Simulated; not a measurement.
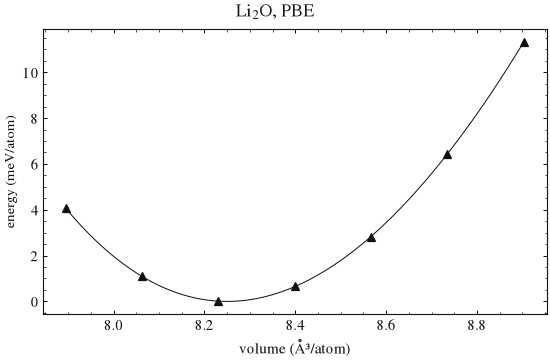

The figure shows the energy against volume for Li₂O, space group Fm-3m (No. 225).

Starting cell:
```cif
data_structure
_symmetry_space_group_name_H-M 'P 1'
_symmetry_Int_Tables_number 1
_cell_length_a 3.2907
_cell_length_b 3.2907
_cell_length_c 3.2907
_cell_angle_alpha 60.000
_cell_angle_beta 60.000
_cell_angle_gamma 60.000
_cell_volume 25.20
loop_
_atom_site_label
_atom_site_type_symbol
_atom_site_fract_x
_atom_site_fract_y
_atom_site_fract_z
_atom_site_occupancy
O1 O 0.00000 0.00000 0.00000 1
Li1 Li 0.25000 0.25000 0.25000 1
Li2 Li 0.75000 0.75000 0.75000 1
```

How it was computed, with an electronic-structure code: plane-wave DFT, no spin polarisation; energies at scaled volumes of the given cell, shape and fractions fixed, counted from the fit's minimum, third-order Birch-Murnaghan fit. Level: PBE.

| setting | value |
| --- | --- |
| k mesh | 10×10×10 |
| occupations | Fermi–Dirac |
| smearing width | 0.05 eV |
| potentials | built-in PAW |
| wave cutoff | 420 eV |
| density cutoff | 1680 eV |

From this curve and the settings, what does the calculation give for the pressure at the same points?

The pressure falls from 3.80 GPa at volume 7.8949 Å³/atom to −5.22 GPa at 8.9027 Å³/atom, and changes sign near 8.25 Å³/atom.

```tsv
volume (Å³/atom)	pressure (GPa)
7.8949	3.80
8.0628	1.91
8.2308	0.19
8.3988	-1.37
8.5668	-2.78
8.7347	-4.06
8.9027	-5.22
```

Timing: a run of the PBE equation of state behind this (3 atoms in its input) needed 13 s on one thread of Intel Xeon at 2.3 GHz. The host was shared, and the program was a development build.
